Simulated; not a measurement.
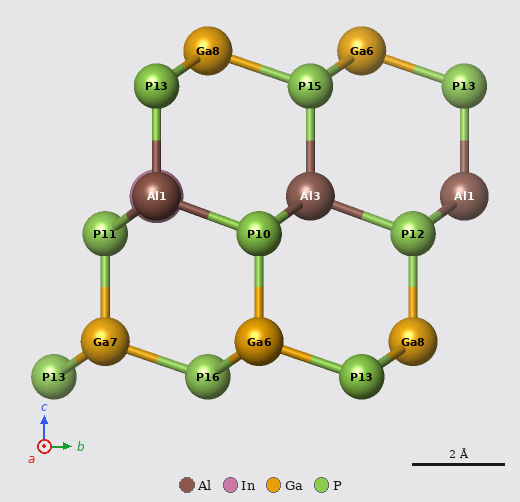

This is the input geometry for a relaxation of a crystal of Al3InGa4P8 (set up in R3m). Style: ball-and-stick. Shown: the atoms within 5.8 Å of the atom that moves most (axes of the conventional cell (3 times the calculation's cell)), along the a axis. Lengths and directions refer to the drawn axes.

Case: 3 of 4 In sites taken by Al, cell and atoms relaxed.

Level of theory: DFT PBEsol, scalar-relativistic, plane waves, PAW.

Input file:
```yaml
crystal:
  lattice:
    - [3.892692552, -6.7423412783, 0.0]
    - [-3.892692552, -6.7423412783, 0.0]
    - [0.0, -4.4948941855, -6.3666658679]
  atoms:
    - { symbol: Al, position: [8.57839e-05, 8.57839e-05, 0.4997426483] }
    - { symbol: In, position: [0.5000857839, 8.57839e-05, 0.4997426483] }
    - { symbol: Al, position: [8.57839e-05, 0.5000857839, 0.4997426483] }
    - { symbol: Al, position: [0.5000857839, 0.5000857839, 0.4997426483] }
    - { symbol: Ga, position: [0.5000731633, 0.5000731633, 0.9997805102] }
    - { symbol: Ga, position: [7.31633e-05, 0.5000731633, 0.9997805102] }
    - { symbol: Ga, position: [0.5000731633, 7.31633e-05, 0.9997805102] }
    - { symbol: Ga, position: [7.31633e-05, 7.31633e-05, 0.9997805102] }
    - { symbol: P, position: [0.6235560561, 0.6235560561, 0.6293318316] }
    - { symbol: P, position: [0.1235560561, 0.6235560561, 0.6293318316] }
    - { symbol: P, position: [0.6235560561, 0.1235560561, 0.6293318316] }
    - { symbol: P, position: [0.1235560561, 0.1235560561, 0.6293318316] }
    - { symbol: P, position: [0.1262839966, 0.1262839966, 0.1211480101] }
    - { symbol: P, position: [0.6262839966, 0.1262839966, 0.1211480101] }
    - { symbol: P, position: [0.1262839966, 0.6262839966, 0.1211480101] }
    - { symbol: P, position: [0.6262839966, 0.6262839966, 0.1211480101] }
basis:
  ecutwfc: 420
kpoints:
  mp_grid: { grid: [6, 6, 4] }
hamiltonian:
  xc: pbesol
scf:
  occupations: { method: gaussian, width: 0.02 }
output:
  forces: true
  stress: true
  eigenvalues: true
relax:
  adjacent_minimum: "off"
  f_tol: 0.015
  max_steps: 60
  cell: { stress_tol: 0.15 }
```

Run as
```bash
dft run input.yaml --threads 2 --pin off --max-ram 5120MiB --backend cpu --events-out ev --progress --plain --runs-dir out
```

Predict the outcome.

Answer. The largest moves relative to the cell, 0.098 Å, are those of P9, P11 and P12. P9 goes along [1 2 0]. By element the largest moves are P 0.098 Å, In 0.004 Å, Al 0.004 Å, Ga 0.002 Å. The volume changes by −0.1 %, with a = b 7.785 → 7.783 Å (0.0 %), c 19.100 → 19.093 Å (0.0 %). Among the contacts that change: In2–P11 2.394 → 2.486 Å, In2–P14 2.410 → 2.485 Å, Al1–P11 2.394 → 2.354 Å, Ga6–P10 2.359 → 2.383 Å. Bond angles that change, for instance: P11–Al1–P12 108.8° → 104.5°, P9–Ga5–P14 109.0° → 104.9°, In2–P12–Ga8 110.2° → 107.1°. The space group stays R3m (No. 160). The energy falls by 17.3 meV per atom in 3 accepted moves (4 points after the start). Largest force component: 1.5 eV/Å at the start, 0.006 eV/Å at the end. Pressure: 0.28 GPa at the start and 0.00 GPa at the end. At 1 point the geometry stayed and the basis and grid were re-selected for the new cell (energy shift of less than 0.05 meV per atom at most each time). The run took 5.9 min on 2 threads of Intel(R) Xeon(R) Platinum 8259CL CPU @ 2.50GHz (Skylake/Cascade Lake) (shared host), peak memory 1.3 GiB.

History of the run:

| step | E − E(0), meV/atom | largest force component, eV/Å | pressure, GPa | volume, Å³/atom | note |
| --- | --- | --- | --- | --- | --- |
| 0 | 0.00 | 1.5408 | 0.28 | 20.887 |  |
| 1 | -16.85 | 0.1704 | -0.35 | 20.948 |  |
| 2 | -17.25 | 0.0244 | -0.08 | 20.886 |  |
| 3 | -17.27 | 0.0060 | 0.00 | 20.868 |  |
| 4 | -17.27 | 0.0060 | 0.00 | 20.868 | same geometry, new basis |

After the run, drawn alike:

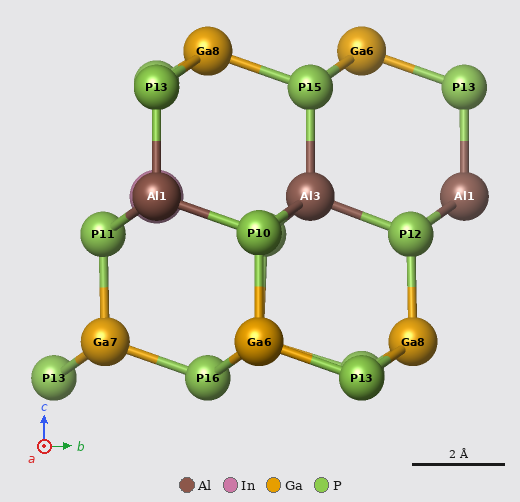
